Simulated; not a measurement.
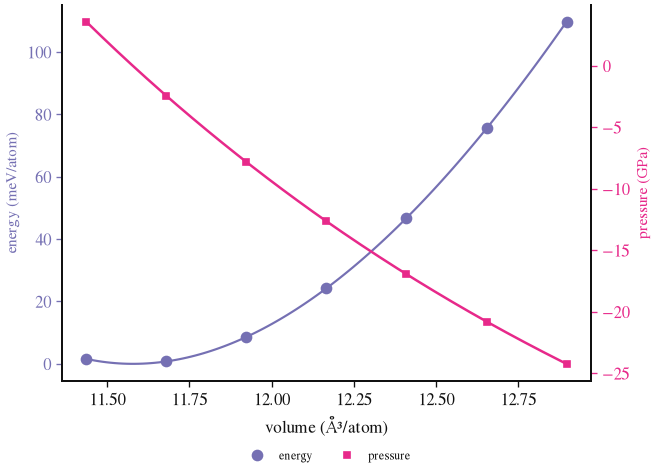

Plotted: energy and pressure against volume for ZrN, space group Fm-3m (No. 225).

Cell as given: a = 3.253 Å, b = 3.253 Å, c = 3.253 Å, α = 60.00°, β = 60.00°, γ = 60.00°; 2 atoms.

Method: plane-wave DFT, no spin polarisation; energies at scaled volumes of the given cell, shape and fractions fixed, counted from the fit's minimum, third-order Birch-Murnaghan fit. Level: LDA.

k mesh 10×10×10; occupations Fermi–Dirac; smearing width 0.05 eV; potentials built-in PAW; wave cutoff 420 eV; density cutoff 1680 eV.

The numbers behind the figure:

```csv
volume (Å³/atom),energy (meV/atom),pressure (GPa)
11.44,2,3.58
11.68,1,-2.44
11.92,9,-7.82
12.17,24,-12.64
12.41,47,-16.94
12.65,76,-20.79
12.90,110,-24.23
```

Run time: the LDA equation of state behind this (2 atoms in its input) needed 4.3 s on 2 threads of Arm Neoverse V2. The host was shared with other jobs. The program was a development build.
